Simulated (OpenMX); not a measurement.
## Energy of CaGe2 along an even scaling of the cell

System: CaGe2 (R-3m, 3 atoms in the cell).
Method: Kohn-Sham DFT of a periodic cell, PBE, OpenMX 2013 PBE set, no spin polarisation (OpenMX 3.8.5).

The 7 runs differ only in the geometry, by an even scaling of the cell at fixed fractional positions. The structure derives from a Materials Project entry.

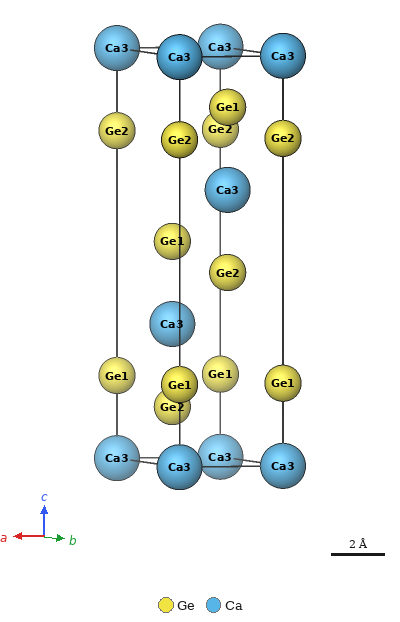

Figure 1. The structure of run 4 (spheres-only view of the cell 3 times as large as that of the calculation, set on its symmetry axes, seen at an oblique angle; atoms are numbered from 1 in the order of the input).

### Input of run 4
```
System.CurrrentDirectory             ./
System.Name                          CaGe2
DATA.PATH                            ./DFT_DATA13
level.of.stdout                      1
level.of.fileout                     0
Species.Number                       2
<Definition.of.Atomic.Species
  Ge  Ge7.0-s3p2d2           Ge_PBE13
  Ca  Ca9.0-s3p2d1           Ca_PBE13
Definition.of.Atomic.Species>

Atoms.Number                         3
Atoms.SpeciesAndCoordinates.Unit     FRAC
<Atoms.SpeciesAndCoordinates
    1  Ge    0.2014760000    0.2014760000    0.2014760000   2.000  2.000
    2  Ge    0.7985240000    0.7985240000    0.7985240000   2.000  2.000
    3  Ca    0.0000000000    0.0000000000    0.0000000000   5.000  5.000
Atoms.SpeciesAndCoordinates>

Atoms.UnitVectors.Unit               Ang
<Atoms.UnitVectors
     1.9876862757    1.1475912063    5.2476105900
    -1.9876862757    1.1475912063    5.2476105900
     0.0000000000   -2.2951824126    5.2476105900
Atoms.UnitVectors>

scf.XcType                           GGA-PBE
scf.SpinPolarization                 off
scf.ElectronicTemperature            580.226
scf.energycutoff                     300.0
scf.maxIter                          100
scf.EigenvalueSolver                 band
scf.Kgrid                            9 9 9
scf.Mixing.Type                      rmm-diisk
scf.Init.Mixing.Weight               0.05
scf.Min.Mixing.Weight                0.001
scf.Max.Mixing.Weight                0.3
scf.Mixing.History                   25
scf.Mixing.StartPulay                8
scf.criterion                        1.0e-8
scf.stress.tensor                    on
MD.Type                              nomd
```

Command:
```bash
openmx CaGe2.dat -nt 1 > CaGe2.std
```

Lattice vectors (Å) and fractional positions of run 4:
```
   1.987686    1.147591    5.247611
  -1.987686    1.147591    5.247611
   0.000000   -2.295182    5.247611
Ge  0.201476  0.201476  0.201476
Ge  0.798524  0.798524  0.798524
Ca  0.000000  0.000000  0.000000
```

Run 3 has the same physical settings and fractional positions; its lattice vectors (Å) are:
```
   1.974346    1.139889    5.212391
  -1.974346    1.139889    5.212391
   0.000000   -2.279778    5.212391
```

### Results, with one run withheld

| run | volume per atom (Å³) | free energy per atom, from the lowest run given (meV) |
| --- | --- | --- |
| 1 | 22.504 | 42.80 |
| 2 | 22.983 | 26.10 |
| 3 | 23.461 | ? |
| 4 | 23.940 | 5.77 |
| 5 | 24.419 | 1.23 |
| 6 | 24.898 | 0.00 |
| 7 | 25.377 | 1.69 |

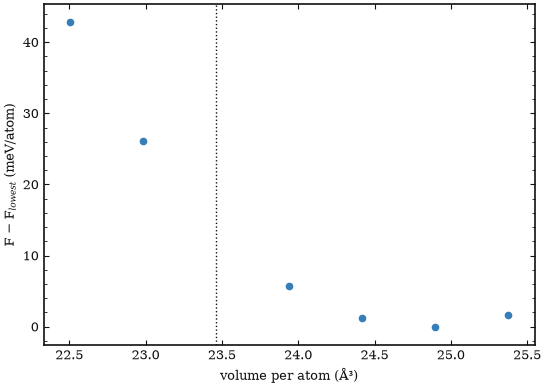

Figure 2. Free energy per atom of the runs given; the dotted line marks run 3.

Fit the runs given and predict run 3.

A cubic polynomial in V^(−2/3) (the Birch–Murnaghan form), fitted to the 6 runs given, misses them by at most 0.01 meV per atom. With x = V^(−2/3) − 0.12024 Å⁻², it reads F = 5.1988 + 3712.5 x + 6.6365e+05 x² + 1.226e+06 x³ (meV per atom). At run 3 it gives 13.92 meV per atom, and the run itself gives 13.92. The fit has its minimum at 24.853 Å³ per atom, where V d²F/dV² gives 51.6 GPa. Cell shape and fractional positions are held, so this is the stiffness under even scaling; the relaxed bulk modulus wasn't computed.

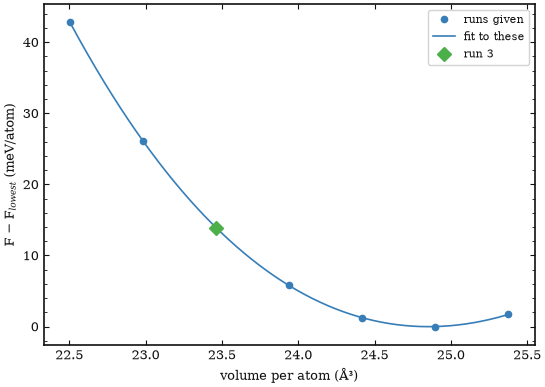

Figure 3. The fit and the withheld run.

### Some lines of the output (run 3)
```
[...]
  Cell_Volume =    474.974707519241 (Bohr^3)
        Total energy (Hartree) at MD = 1
   kloop=0
   kloop=1
   kloop=364
```

Notes: With a small basis of atomic orbitals these values can differ much from converged plane-wave results.

Time and hardware: 7 timed runs behind this (PBE single point; inputs of 3 atoms) took 74 to 89 s of wall time each (median 78 s), on one thread of Arm Neoverse V2. The hosts were shared, so the times are rough.
